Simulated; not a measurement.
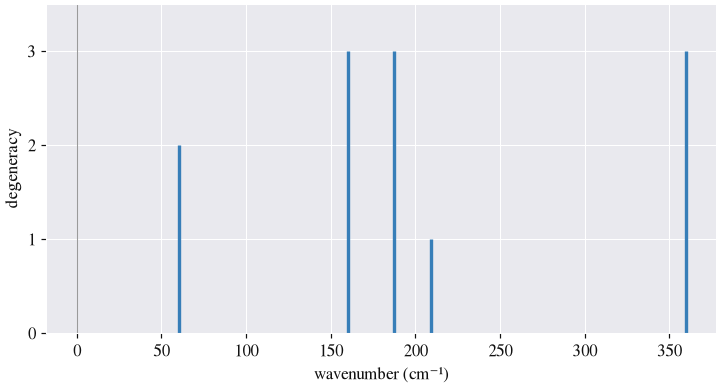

The figure shows the zone-centre optical phonon frequencies (the three acoustic modes are left out) for MnGa₄, space group Im-3m (No. 229).

The given structure:
```
Mn Ga
1.0
    -2.72430    2.72430    2.72430
     2.72430   -2.72430    2.72430
     2.72430    2.72430   -2.72430
Mn Ga
1 4
Direct
  0.00000 0.00000 0.00000
  0.00000 0.00000 0.50000
  0.00000 0.50000 0.00000
  0.50000 0.00000 0.00000
  0.50000 0.50000 0.50000
```

Method: harmonic phonon frequencies at the zone centre with atoms at rest in the given cell, without the long-range term of polar modes, the three translations left out, imaginary frequencies are negative; plane waves with PAW datasets, Γ-centred k mesh. Level: LDA, collinear spin.

wave cutoff 420 eV; k mesh 10×10×10; occupations Gaussian; smearing width 0.2 eV; pressure 0 GPa; phonon method linear response.

**Is the structure dynamically stable by these modes?**

No frequency is imaginary, so the structure is stable to these displacements (zone-boundary modes weren't tested here).

**Where does the highest mode lie?**

The highest mode lies at 359.7 cm⁻¹.

**List the optical modes with their degeneracies.**

60.7 (×2), 160.2 (×3), 187.4 (×3), 209.5, 359.7 (×3) cm⁻¹.

Limits of the calculation: metal sensitive to the k mesh.

The LDA phonon run behind this took 4.6 min of wall time on 2 threads of virtual AMD Turin (Zen 5), with a peak memory of 4.2 GiB. Launch command: `dft run input.yaml --threads 2 --pin off --max-ram 6144MiB --backend cpu --events-out ev --progress --plain --runs-dir out`. The host was shared with other jobs. The program was a development build.
